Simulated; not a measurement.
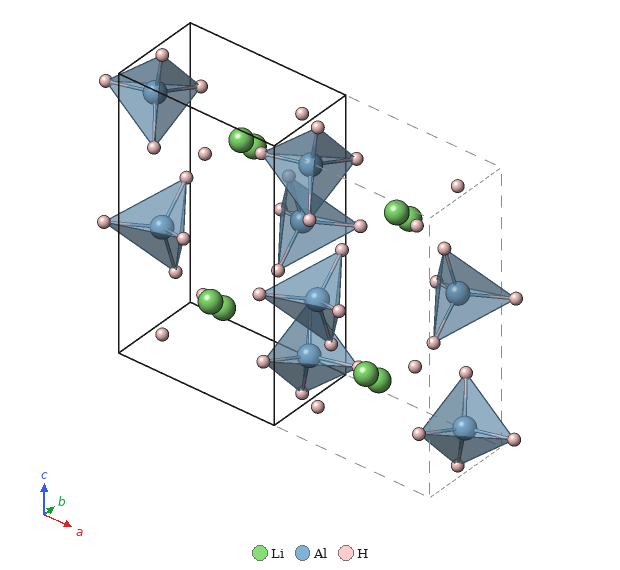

Polyhedra are drawn about Al (bonds: Al–H below 1.9 Å); other atoms are plain spheres.

LiAlH₄ (space group P2_1/c, No. 14): the geometry relaxed in a fixed cell with DFT PBE+D3(BJ), scalar-relativistic, plane waves, PAW.

Sharing among the drawn polyhedra:

```json
{"site": "Al", "polyhedron": "AlH4 tetrahedron", "corner-sharing neighbours": "0", "edge-sharing": "0", "face-sharing": "0", "bond (Å)": "1.62–1.65"}
```

The tetrahedra are isolated from each other. Their corner atoms also have Li as close neighbours (those links are not drawn).

The PBE+D3(BJ) relaxation behind this (24 atoms in its input) took 13 s (wall time) on 4 threads of AMD EPYC 9R45 (Zen 5), with a peak memory of 0.94 GiB. The host was shared, so the time is rough. The program was a development build.
